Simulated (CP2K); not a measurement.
Input

```
&GLOBAL
  PROJECT hgse_scf
  RUN_TYPE ENERGY_FORCE
  PRINT_LEVEL LOW
&END GLOBAL
&FORCE_EVAL
  METHOD QS
  STRESS_TENSOR ANALYTICAL
  &DFT
    BASIS_SET_FILE_NAME BASIS_MOLOPT_UZH
    POTENTIAL_FILE_NAME POTENTIAL_UZH
    &MGRID
      CUTOFF 500
      REL_CUTOFF 60
      NGRIDS 4
    &END MGRID
    &QS
      METHOD GAPW_XC
      EPS_DEFAULT 1.0E-10
    &END QS
    &KPOINTS
      SCHEME MONKHORST-PACK 8 8 8
      GAMMA_CENTERED T
      SYMMETRY T
      SYMMETRY_BACKEND SPGLIB
    &END KPOINTS
    &SCF
      SCF_GUESS ATOMIC
      EPS_SCF 1.0E-6
      MAX_SCF 100
      ADDED_MOS 10
      CHOLESKY OFF
      EPS_EIGVAL 1.0E-7
      &DIAGONALIZATION ON
        ALGORITHM STANDARD
      &END DIAGONALIZATION
      &MIXING ON
        METHOD BROYDEN_MIXING
        ALPHA 0.4
        BETA 1.5
        NBUFFER 8
      &END MIXING
      &SMEAR ON
        METHOD FERMI_DIRAC
        ELECTRONIC_TEMPERATURE [K] 580.226
      &END SMEAR
    &END SCF
    &XC
      &XC_FUNCTIONAL
        &GGA_X_PBE
        &END GGA_X_PBE
        &GGA_C_PBE
        &END GGA_C_PBE
      &END XC_FUNCTIONAL
    &END XC
    &PRINT
      &KPOINTS ON
      &END KPOINTS
      &MULLIKEN ON
      &END MULLIKEN
      &MO ON
        ENERGIES T
        OCCUPATION_NUMBERS T
        &EACH
          QS_SCF 0
        &END EACH
        ADD_LAST NUMERIC
      &END MO
      &LOWDIN ON
      &END LOWDIN
      &HIRSHFELD ON
        SHAPE_FUNCTION DENSITY
      &END HIRSHFELD
      &E_DENSITY_CUBE ON
        STRIDE 2
      &END E_DENSITY_CUBE
      &V_HARTREE_CUBE ON
        STRIDE 2
      &END V_HARTREE_CUBE
    &END PRINT
  &END DFT
  &SUBSYS
    &CELL
      A 4.2977950161 0.0000000000 0.0000000000
      B 2.1488975080 3.7219996642 0.0000000000
      C 2.1488975080 1.2406665547 3.5091349361
      PERIODIC XYZ
    &END CELL
    &COORD
      SCALED
      Hg  0.0010100000 -0.0039330000 0.0044870000
      Se  0.7484400000 0.7521620000 0.7564410000
    &END COORD
    &KIND Hg
      BASIS_SET TZVP-MOLOPT-PBE-GTH-q12
      POTENTIAL GTH-PBE-q12
      LEBEDEV_GRID 110
      RADIAL_GRID 80
    &END KIND
    &KIND Se
      BASIS_SET TZVP-MOLOPT-PBE-GTH-q6
      POTENTIAL GTH-PBE-q6
      LEBEDEV_GRID 110
      RADIAL_GRID 80
    &END KIND
    &PRINT
      &ATOMIC_COORDINATES ON
      &END ATOMIC_COORDINATES
      &CELL ON
      &END CELL
    &END PRINT
  &END SUBSYS
  &PRINT
    &FORCES ON
    &END FORCES
    &STRESS_TENSOR ON
    &END STRESS_TENSOR
  &END PRINT
&END FORCE_EVAL
```

Command:

```sh
OMP_NUM_THREADS=1 cp2k.psmp -i hgse_scf.inp -o hgse_scf.out
```

Below, planes, directions and counts refer to the standardised cell (a = 7.44 Å, b = 4.30 Å, c = 4.30 Å, α = 90.00°, β = 125.26°, γ = 90.00°).

Space group P1; changed on purpose from its base cell (atoms moved at random by about 0.02 A; method = GAPW XC); computed pressure about 6 GPa in this cell.

Method: Kohn-Sham DFT of a periodic cell, PBE, GTH-PBE with UZH-TZVP basis in CP2K 2026.2.

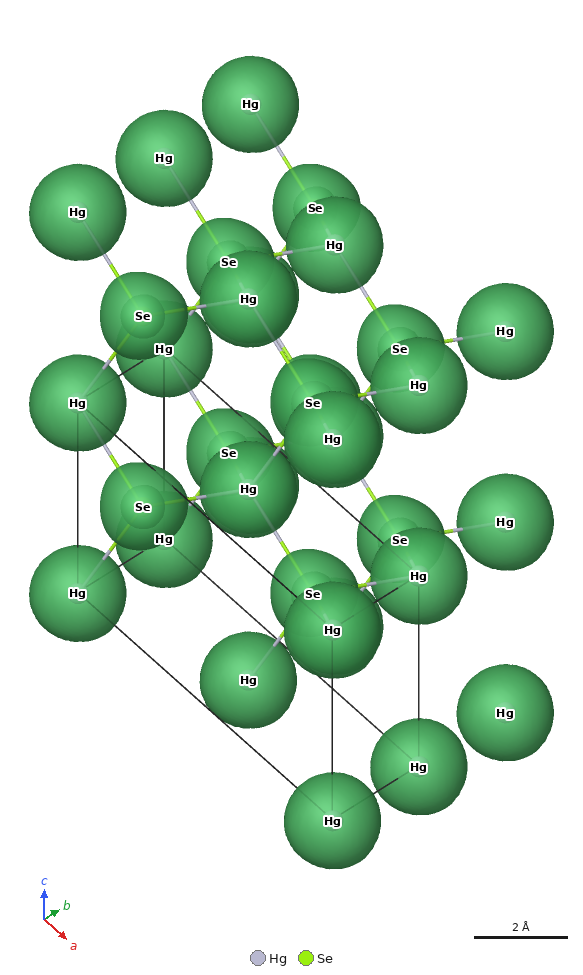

HgSe. Isosurface of the valence pseudo-density at 0.6 e/Å³ (green), seen slightly off an axis. Sticks mark near contacts.

The density is the valence pseudo-density of a pseudopotential calculation; it isn't the true density close to the nuclei.

Which contacts does the surface bridge?

At this value the density breaks into separate islands; it holds about 60 % of the electrons treated as valence. It bridges none of the near contacts. It is pinched off along the sampled Hg–Se (2.61 Å) and Hg–Se (2.65 Å) contacts. On the grid the lowest density along these lines, outside the cores, is 0.43 e/Å³ (Hg–Se, 2.61 Å) and 0.4 e/Å³ (Hg–Se, 2.65 Å).

Timing: the PBE single point behind this (2 atoms in its input) took 89 s (wall time) on one thread of Arm Neoverse V2. The host was shared with other jobs.
